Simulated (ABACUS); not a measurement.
# InAs (Fm-3m) in ABACUS: further runs

Runs on InAs. Level: PBE. Tasks: single point, relaxation of cell and atoms.

Program: ABACUS 3.10.1. These are calculated values, not measurements. Logs are shortened: lines on timing, memory, paths and dates and some standing lists are left out, and cuts for length are marked.

### 1 Starting point

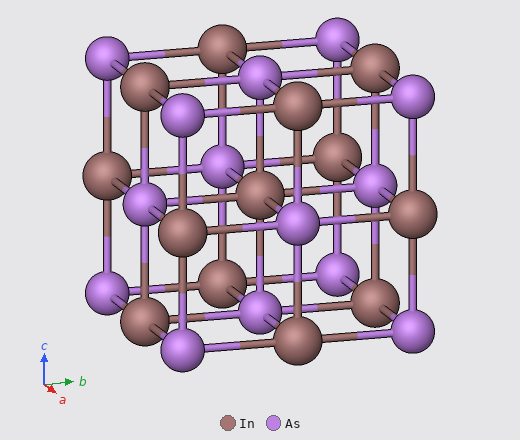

The structure, seen slightly off an axis (indium brown, arsenic purple).

Measurements of this composition are mostly on another form, of space group No. 216.

### 2 Single point, PBE

run_abacus.py

```python
"""ABACUS run from a structure file: ASE reads it, the script writes STRU, KPT and INPUT."""
import re
import subprocess
from ase.io import read
from ase.units import Bohr

atoms = read("InAs.xyz")
atoms = atoms[(-atoms.numbers).argsort(kind="stable")]  # ABACUS lists atoms element by element
pseudo = {'In': 'In.upf', 'As': 'As.upf'}
orbital = {'In': 'In_confined-atom_8au_3s3p2d.orb', 'As': 'As_confined-atom_7au_3s3p2d.orb'}
magmoms = None
kmesh = [7, 7, 7]
params = {
    'suffix': 'InAs',
    'calculation': 'scf',
    'basis_type': 'lcao',
    'pseudo_dir': './',
    'orbital_dir': './',
    'symmetry': 1,
    'dft_functional': 'pbe',
    'ecutwfc': 105,
    'pseudo_rcut': 10,
    'nspin': 1,
    'nbands': 33,
    'ks_solver': 'genelpa',
    'smearing_method': 'fd',
    'smearing_sigma': 0.00367493,
    'scf_thr': 1e-07,
    'scf_nmax': 100,
    'mixing_type': 'broyden',
    'mixing_beta': 0.7,
    'cal_force': 1,
    'cal_stress': 1,
    'out_mul': 1,
    'out_chg': 1,
    'out_pot': 2,
    'out_elf': 1,
}

symbols = atoms.get_chemical_symbols()
elements = list(dict.fromkeys(symbols))
lines = ["ATOMIC_SPECIES"] + [f"{e} {atoms.get_masses()[symbols.index(e)]:.4f} {pseudo[e]}" for e in elements]
if orbital:
    lines += ["", "NUMERICAL_ORBITAL"] + [orbital[e] for e in elements]
lines += ["", "LATTICE_CONSTANT", f"{1 / Bohr:.10f}", "", "LATTICE_VECTORS"]
lines += [" ".join(f"{x:.10f}" for x in v) for v in atoms.cell]
lines += ["", "ATOMIC_POSITIONS", "Direct"]
for e in elements:
    lines += ["", e, "0.0", str(symbols.count(e))]
    for i, p in enumerate(atoms.get_scaled_positions(wrap=False)):
        if symbols[i] == e:
            mag = "" if magmoms is None else " mag " + " ".join(str(x) for x in (magmoms[i] if isinstance(magmoms[i], list) else [magmoms[i]]))
            lines.append(" ".join(f"{x:.10f}" for x in p) + " 1 1 1" + mag)
open("STRU", "w").write("\n".join(lines) + "\n")
open("KPT", "w").write("K_POINTS\n0\nGamma\n%d %d %d 0 0 0\n" % tuple(kmesh))
open("INPUT", "w").write("INPUT_PARAMETERS\n" + "".join(f"{k:<20s}{v}\n" for k, v in params.items()))

done = subprocess.run(['mpirun', '-np', '4', 'abacus'])
if done.returncode:
    raise SystemExit(done.returncode)
log = open("OUT.InAs/running_scf.log").read()
print("final energy (eV):", re.findall(r"FINAL_ETOT_IS (\S+)", log))
```

InAs.xyz

```xyz
2
Lattice="0.0000000000 2.8773040000 2.8773040000 2.8773040000 0.0000000000 2.8773040000 2.8773040000 2.8773040000 0.0000000000" Properties=species:S:1:pos:R:3 pbc="T T T"
In     2.8773040000      2.8773040000      2.8773040000
As     0.0000000000      0.0000000000      0.0000000000
```

Potentials or basis: PseudoDojo NC SR 0.5 PBE stringent, DZP LCAO (the cutoffs set its grid).

Started as:

```
$ OMP_NUM_THREADS=1 python run_abacus.py > log
```

running log:

```text
ABACUS v3.10.1

               Atomic-orbital Based Ab-initio Computation at UStc

 ------------------------------------------------------------------------------------

 READING GENERAL INFORMATION
                           global_out_dir = OUT.InAs/
                           global_in_card = INPUT
                               pseudo_dir = ./
                              orbital_dir = ./
                                    DSIZE = 4
                                    GSIZE = 1

 READING UNITCELL INFORMATION
                                    ntype = 2
                  lattice constant (Bohr) = 1.88973
              lattice constant (Angstrom) = 1

 READING ATOM TYPE 1
                               atom label = In
                      L=0, number of zeta = 3
                      L=1, number of zeta = 3
                      L=2, number of zeta = 2
             number of atom for this type = 1

 READING ATOM TYPE 2
                               atom label = As
                      L=0, number of zeta = 3
                      L=1, number of zeta = 3
                      L=2, number of zeta = 2
             number of atom for this type = 1

                        TOTAL ATOM NUMBER = 2
DIRECT COORDINATES
    atom                   x                   y                   z     mag                  vx                  vy                  vz
taud_In1            0.5000000000        0.5000000000        0.5000000000  0.0000        0.0000000000        0.0000000000        0.0000000000
taud_As1            0.0000000000        0.0000000000        0.0000000000  0.0000        0.0000000000        0.0000000000        0.0000000000

                          Volume (Bohr^3) = 321.502
                             Volume (A^3) = 47.6416

 Lattice vectors: (Cartesian coordinate: in unit of a_0)
                   +0             +2.8773             +2.8773
              +2.8773                  +0             +2.8773
              +2.8773             +2.8773                  +0
 Reciprocal vectors: (Cartesian coordinate: in unit of 2 pi/a_0)
            -0.173774           +0.173774           +0.173774
            +0.173774           -0.173774           +0.173774
            +0.173774           +0.173774           -0.173774
 The esolver type has been set to : ksdft_lcao

                PAO radial cut off (Bohr) = 10

 Read in pseudopotential file is In.upf
                     pseudopotential type = NC
          exchange-correlation functional = PBE
                 nonlocal core correction = 1
                        valence electrons = 21
                                     lmax = 2
                           number of zeta = 5
                     number of projectors = 6
                           L of projector = 0
                           L of projector = 0
                           L of projector = 1
                           L of projector = 1
                           L of projector = 2
                           L of projector = 2
                PAO radial cut off (Bohr) = 10

 Read in pseudopotential file is As.upf
                     pseudopotential type = NC
          exchange-correlation functional = PBE
                 nonlocal core correction = 1
                        valence electrons = 23
                                     lmax = 2
                           number of zeta = 5
                     number of projectors = 6
                           L of projector = 0
                           L of projector = 0
                           L of projector = 1
                           L of projector = 1
                           L of projector = 2
                           L of projector = 2
     initial pseudo atomic orbital number = 26

 SETUP THE ELECTRONS NUMBER
            electron number of element In = 21
      total electron number of element In = 21
            electron number of element As = 23
      total electron number of element As = 23
            AUTOSET number of electrons:  = 44
                           occupied bands = 22
                                   NLOCAL = 44
                                   NBANDS = 33
                                   NBANDS = 33
                                   NLOCAL = 44

%%%%%%%%%%%%%%%%%%%%%%%%%%%%%%%%%%%%%%%%%%%%%%%%%%%%%%%%%%%%%%%%%%%%%%%%%%%%%%%%%%%%%%%%%%%%%%%%%%%%%%%%%%
 Warning: the number of valence electrons in pseudopotential > 3 for In: [Kr] 4d10 5s2 5p1
 Warning: the number of valence electrons in pseudopotential > 5 for As: [Ar] 3d10 4s2 4p3
 Pseudopotentials with additional electrons can yield (more) accurate outcomes, but may be less efficient.
 If you're confident that your chosen pseudopotential is appropriate, you can safely ignore this warning.
%%%%%%%%%%%%%%%%%%%%%%%%%%%%%%%%%%%%%%%%%%%%%%%%%%%%%%%%%%%%%%%%%%%%%%%%%%%%%%%%%%%%%%%%%%%%%%%%%%%%%%%%%%
[... 68 lines left out ...]
                     BRAVAIS LATTICE NAME = 02. Cubic I (body-centered)
                                    ibrav = 2
                       right hand lattice = 1
(for k-lattice: )
                             BRAVAIS TYPE = 2
                     BRAVAIS LATTICE NAME = 02. Cubic I (body-centered)
                                    ibrav = 2
                       right hand lattice = 1
                        ROTATION MATRICES = 48
                               nkstot_ibz = 20
K-POINTS REDUCTION ACCORDING TO SYMMETRY
     IBZ    DIRECT_X    DIRECT_Y    DIRECT_Z  WEIGHT  ibz2bz
       1  0.00000000  0.00000000  0.00000000  0.0029       0
       2  0.14285714  0.14285714  0.14285714  0.0233       1
       3  0.28571429  0.28571429  0.28571429  0.0233       2
       4  0.42857143  0.42857143  0.42857143  0.0233       3
       5  0.14285714  0.14285714  0.00000000  0.0175       8
       6  0.28571429  0.14285714  0.28571429  0.0700       9
[... 12 lines left out ...]
      19 -0.42857143  0.42857143  0.14285714  0.0700      74
      20 -0.28571429  0.42857143  0.28571429  0.0700      75

                               nkstot now = 20
[... K-POINTS DIRECT COORDINATES: 20 rows ...]

           k-point number in this process = 20
       minimum distributed K point number = 20
[... stars of the k points ...]

[... K-POINTS CARTESIAN COORDINATES: 20 rows ...]

[... K-POINTS DIRECT COORDINATES: 20 rows ...]

 SETUP PLANE WAVES FOR WAVE FUNCTIONS
     energy cutoff for wavefunc (unit:Ry) = 105
              fft grid for wave functions = [ 54, 54, 54 ]
                    number of plane waves = 7391
                         number of sticks = 499

 PARALLEL PW FOR WAVE FUNCTIONS
     PROC   COLUMNS(POT)             PW
        1            125           1849
        2            125           1849
        3            124           1845
        4            125           1848
 --------------- sum -------------------
        4            499           7391

 SET NONLOCAL PSEUDOPOTENTIAL PROJECTORS
 SET NONLOCAL PSEUDOPOTENTIAL PROJECTORS
 max number of nonlocal projetors among all species is 6

 -------------------------------------------
 SELF-CONSISTENT
 -------------------------------------------

 SETUP SEARCHING RADIUS FOR PROGRAM TO SEARCH ADJACENT ATOMS
                  longest orb rcut (Bohr) = 8
   longest nonlocal projector rcut (Bohr) = 1.74
                     search radius (Bohr) = 19.5
              searching radius is (Bohr)) = 19.5
         searching radius unit is (Bohr)) = 1.89
                         PeriodicBoundary = 1
                        Radius(unit:lat0) = 10.3
                                   glayer = [ 5, 5, 5 ]
                             glayer_minus = [ 4, 4, 4 ]

Find the coordinate range of the input atom(unit:lat0).
                                  min_tau = [ -23, -23, -23 ]
                                  max_tau = [ 25.9, 25.9, 25.9 ]
                                BoxNumber = [ 9, 9, 9 ]

 SETUP EXTENDED REAL SPACE GRID FOR GRID INTEGRATION
                          real space grid = [ 54, 54, 54 ]
                 big cell numbers in grid = [ 27, 27, 27 ]
             meshcell numbers in big cell = [ 2, 2, 2 ]
                        extended fft grid = [ 35, 35, 35 ]
                dimension of extened grid = [ 98, 98, 98 ]
                            UnitCellTotal = 125
              Atom number in sub-FFT-grid = 2
    Local orbitals number in sub-FFT-grid = 44
                                ParaV.nnr = 29282
                                 init_chg = atomic

 LCAO ALGORITHM --------------- ION=   1  ELEC=   1--------------------------------

 Density error is 0.0212254924199
----------------------------------------------------------
     Energy           Rydberg                 eV
----------------------------------------------------------
 E_KohnSham     -1009.3834283370     -13733.3660921573
 E_Harris       -1010.0284228742     -13742.1416930423
 E_Fermi        0.8576443718         11.6688503142
----------------------------------------------------------
[... 69 lines left out ...]
 Density error is 6.17373145015e-08
----------------------------------------------------------
     Energy           Rydberg                 eV
----------------------------------------------------------
 E_KohnSham     -1009.3961305006     -13733.5389139603
 E_KS(sigma->0) -1009.3958814566     -13733.5355255423
 E_Harris       -1009.3961336104     -13733.5389562710
 E_band         -134.2734864615      -1826.8845062027
 E_one_elec     -760.7970959005      -10351.1755260993
 E_Hartree      368.5793816249       5014.7797554154
 E_xc           -111.4138948807      -1515.8638067508
 E_Ewald        -505.7640232563      -6881.2725596896
 E_entropy(-TS) -0.0004980881        -0.0067768360
 E_descf        0.0000000000         0.0000000000
 E_exx          0.0000000000         0.0000000000
 E_Fermi        0.8749401324         11.9041712100
----------------------------------------------------------

 charge density convergence is achieved
 final etot is -13733.538914 eV
 EFERMI = 11.90417121 eV
The vacuum level is 9.4379585699 eV

 STATE ENERGY(eV) AND OCCUPATIONS    NSPIN == 1
 1/20 kpoint (Cartesian) = 0.0000 0.0000 0.0000 (1458 pws)
       1       -173.022     0.00583090
       2       -116.394     0.00583090
       3       -116.394     0.00583090
       4       -116.394     0.00583090
       5       -103.589     0.00583090
       6       -62.0535     0.00583090
[... 200 lines left out ...]
      32        29.5812        0.00000
      33        31.4425        0.00000

[... levels at 14 further k points ...]

 correction force for each atom along direction 1 is -3.19434e-13
 correction force for each atom along direction 2 is 3.76595e-14
 correction force for each atom along direction 3 is -7.51833e-13
------------------------------------------------------------------------------------------
 TOTAL-FORCE (eV/Angstrom)
------------------------------------------------------------------------------------------
                       In1         0.0000000000         0.0000000000         0.0000000000
                       As1         0.0000000000         0.0000000000         0.0000000000
------------------------------------------------------------------------------------------

----------------------------------------------------------------
 TOTAL-STRESS (KBAR)
----------------------------------------------------------------
         7.3958603338        -0.0000000000         0.0000000000
         0.0000000000         7.3958603338        -0.0000000000
         0.0000000000        -0.0000000000         7.3958603338
----------------------------------------------------------------
 TOTAL-PRESSURE: 7.395860 KBAR

 --------------------------------------------
 !FINAL_ETOT_IS -13733.5389139602684736 eV
 --------------------------------------------
```

Wall time 12 s (4 MPI ranks of AMD EPYC 7R13 (Zen 3), shared host); peak memory 0.48 GiB.

What came out:

| Item | Value |
| --- | --- |
| Free energy | -13733.5389 eV |
| Pressure | 0.7 GPa |
| Band gap on the k mesh | none (metal or under the smearing width) |
| Mulliken charges | In -0.09; As +0.09 e |

Levels at points of the mesh, in eV from the Fermi level:
```tsv
k point	band 20	band 21	band 22	band 23	band 24	band 25
(0.00, 0.00, 0.00)	-0.78	-0.23	-0.23	-0.23	7.13	7.13
```

The maps below are laid out on the conventional cell.

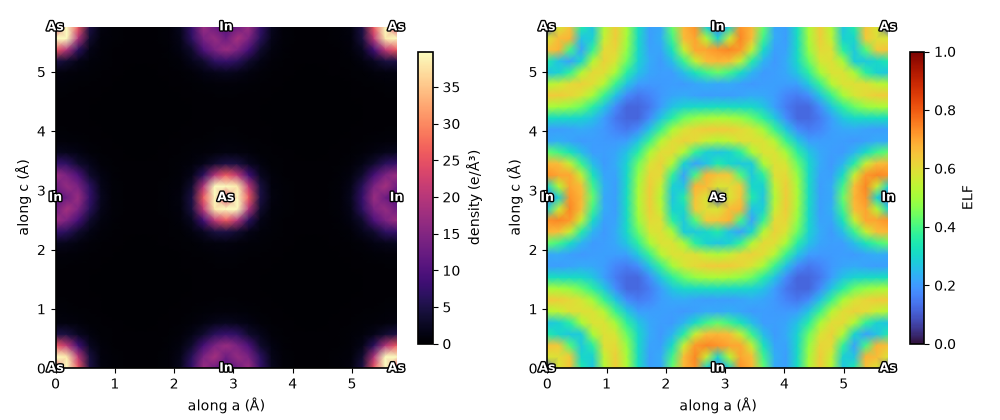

Density (left) and ELF (right) in the ac plane at y = 0.000 (fractional), which holds In and As. Only atoms in the plane are labelled; the density scale stops at 39.83 e/Å³. Both are smooth pseudo-fields of the valence electrons: close to the nuclei they are not physical.

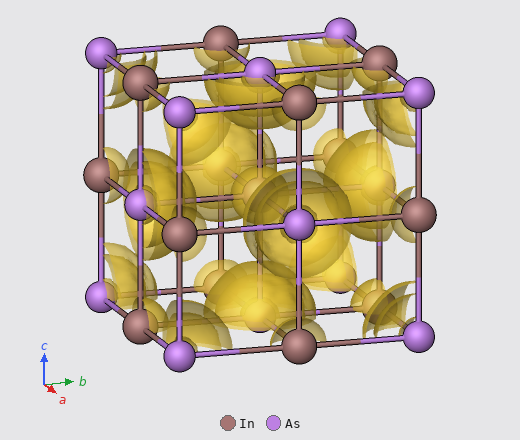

Surface of ELF = 0.57, just under the lower of the main maxima, in one cell; it is cut at the cell's faces.

ELF peaks at 0.64 on the As–In line, 1.2 Å from As; 0.63 beside As, off the lines to its neighbours, 1.2 Å from As.

Caveat: the atomic orbitals were generated for these runs and aren't a published set; Mulliken charges move with the basis; the basis of atomic orbitals isn't converged, which shifts pressures, moduli and gaps.

(Continued in part 2 of 2.)
